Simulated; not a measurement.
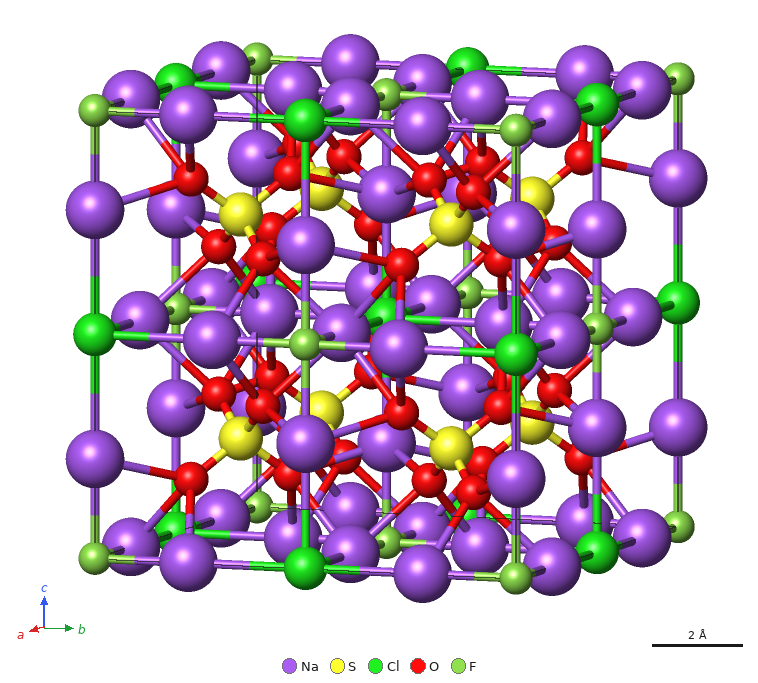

Ball-and-stick representation of a periodic structure, projected slightly off an axis. Lines trace the edges of the conventional unit cell.

Na$_{6}$S$_{2}$ClO$_{8}$F, space group Fm-3m (No. 225), a = 10.035 Å, b = 10.035 Å, c = 10.035 Å, α = 90.00°, β = 90.00°, γ = 90.00°. The initial geometry was a structure listed in the Materials Project. Earlier steps of the study may have refined or changed the cell and positions. A calculation with the program used it as input.

This one geometry was computed with an electronic-structure code (DFT, plane waves, PAW) at four levels of theory: PBE, HSE06, r2SCAN and PBE0. It was relaxed beforehand with r2SCAN.

Which level gives the highest pressure at this volume, and what does that say about its equilibrium volume?

Highest: PBE (3.8 GPa), which points to the largest equilibrium volume. Lowest, with the smallest volume: HSE06 (0.0 GPa), r2SCAN (0.0 GPa) and PBE0 (-0.1 GPa). Levels within 0.5 GPa of each other can't be told apart.

How does the band gap change with the level of theory?

PBE: a gap of 5.00 eV, indirect, though the smallest direct gap is only 6 meV larger; r2SCAN: a gap of 5.62 eV, indirect, though the smallest direct gap is only 6 meV larger; HSE06: a gap of 6.72 eV, indirect, though the smallest direct gap is only 6 meV larger; PBE0: a gap of 7.49 eV, indirect, though the smallest direct gap is only 6 meV larger.

Collect the results in a table.

| level | cutoff (eV) | k-mesh of the run's cell | gap (eV) | pressure (GPa) |
| --- | --- | --- | --- | --- |
| PBE | 420 | 4×4×4 | 5.00 | 3.8 |
| HSE06 | 420 | 4×4×4 | 6.72 | 0.0 |
| r2SCAN | 500 | 4×4×4 | 5.62 | 0.0 |
| PBE0 | 420 | 4×4×4 | 7.49 | -0.1 |

Gaps are taken on the k-mesh, the band path or extra points of each run.

Wall time of the runs with 18 atoms in the input: PBE band structure, 11 s; r2SCAN single point, 12 s; PBE0 single point, 90 s; HSE06 single point, 99 s. They ran on one NVIDIA H100 GPU, with 4 threads of AMD EPYC 7R13 (Zen 3). Each time covers all that its run computed. The hosts were shared, and the program was a development build.
